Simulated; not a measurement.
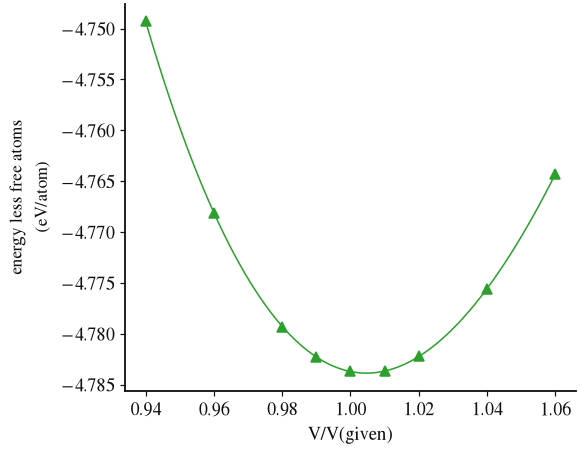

The picture above shows the energy less free atoms against V/V(given) for In₂Pt, space group Fm-3m (No. 225).

Structure:
```
In Pt
1.0
     0.00000    3.18200    3.18200
     3.18200    0.00000    3.18200
     3.18200    3.18200    0.00000
In Pt
2 1
Direct
  0.25000 0.25000 0.25000
  0.75000 0.75000 0.75000
  0.00000 0.00000 0.00000
```

How it was computed, with an electronic-structure code: periodic Kohn-Sham DFT of a crystal at fixed atoms, scaled to the stated factor times the given cell; pressure positive in compression, energy less spherical unpolarised free atoms. Level: PBEsol.

method all-electron LAPW; relativity scalar; k mesh 11×11×11; occupations Fermi–Dirac; smearing width 0.08 eV; basis error target 1 (meV/atom); nucleus Gaussian.

V(given) is 21.48 Å³/atom.

From this curve and the settings, what does the calculation give for the pressure at the same points?

The pressure falls from 8.5 GPa at V/V(given) 0.94 to −5.0 GPa at 1.06, and changes sign near 1.00.

| V/V(given) | pressure (GPa) |
| --- | --- |
| 0.94 | 8.5 |
| 0.96 | 5.5 |
| 0.98 | 2.9 |
| 0.99 | 1.6 |
| 1.00 | 0.5 |
| 1.01 | −0.6 |
| 1.02 | −1.6 |
| 1.04 | −3.4 |
| 1.06 | −5.0 |

Note: no spin-orbit coupling on heavy atoms.

Timing: 9 timed runs behind this (inputs of 3 atoms) needed 29 to 41 s of wall time each (median 31 s), on one thread of Intel Xeon 6975P-C (Granite Rapids). Launch command: `dft run input.yaml --threads 1 --pin off --max-ram 4096MiB --backend cpu --events-out ev --progress --plain --runs-dir out`. The hosts were shared with other jobs. The program was a development build.
